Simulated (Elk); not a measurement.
Given this structure:

```
Ni
1.0
     2.74016    0.00000    0.00000
     0.00000    2.74016    0.00000
     0.00000    0.00000    2.82278
Ni
2
Direct
  0.00000 0.00000 0.00000
  0.50000 0.50000 0.50000
```

**What does this file describe?**

The element is nickel. The structure has I4/mmm (No. 139) symmetry and a body-centred tetragonal lattice. The cell holds two atoms.

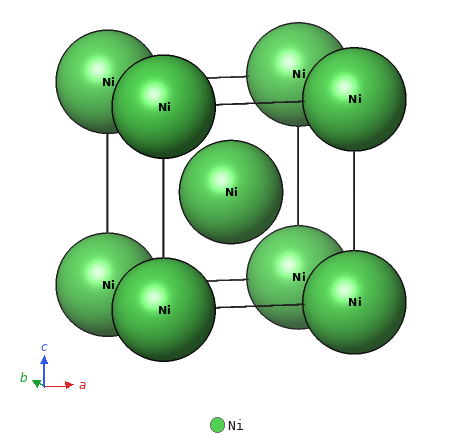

The image is a spheres-only drawing of a crystal, viewed slightly off an axis. The frame is the conventional unit cell; atoms at its boundary are shown with their periodic copies. Colours: nickel green.

The cell started as a structure listed in the Materials Project. The cell was then strained or its atoms displaced on purpose. Elk was used for an electronic-structure calculation on it.

Cost: the Elk run behind this took 4.8 min of wall time on one thread (processor not recorded).
